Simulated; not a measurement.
Scan of the k-point mesh.
System: MoC (P-6m2, 2 atoms in the cell).
Method: DFT PBE, scalar-relativistic, plane waves, PAW; cutoff 420 eV, Gaussian smearing of 0.1 eV.
ΔE is the free energy less its value at the densest setting, 27×27×24.
Dashed lines or grey bands mark the tolerance: 1 meV/atom and 0.1 GPa.
On logarithmic panels, open markers lie below the reference value and filled ones above.
Values: 3×3×2, 3×3×4, 6×6×4, 6×6×6, 9×9×6, 12×12×10, 15×15×12, 15×15×14, 18×18×16, 24×24×22 and 27×27×24.

How do the results converge (to 1 meV/atom and 0.1 GPa)?

Answer. The free energy is within 1 meV/atom of the densest setting's value from 12×12×10 on. The agreement at 6×6×6 is by chance. It is off by 220 meV/atom at 3×3×2, 16 meV/atom at 6×6×4 and 2.5 meV/atom at 9×9×6. The pressure is within 0.1 GPa of the densest setting's value from 12×12×10 on. The agreement at 6×6×6 is by chance. It is off by 5.6 GPa at 3×3×2, 0.42 GPa at 6×6×4 and 0.19 GPa at 9×9×6. The system is metallic at this level.

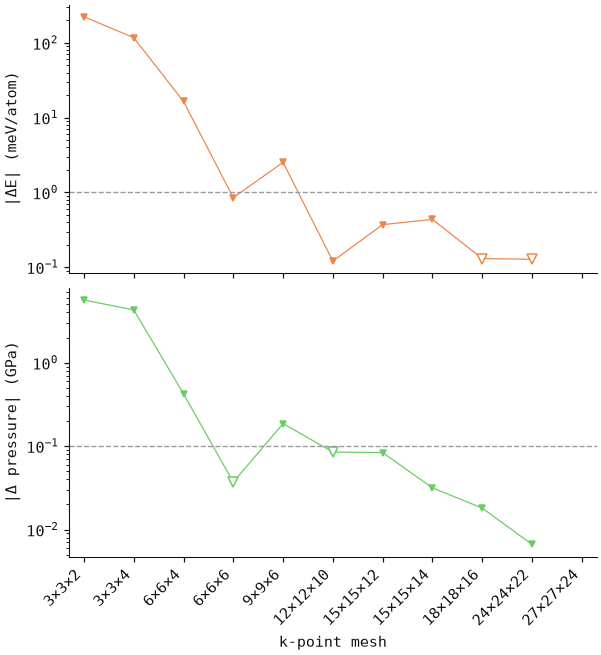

Timing: 11 timed runs behind this (PBE single point; inputs of 2 atoms) took 0.27 to 9.2 s of wall time each (median 1.2 s), on 2 threads (processor not recorded). The program was a development build.
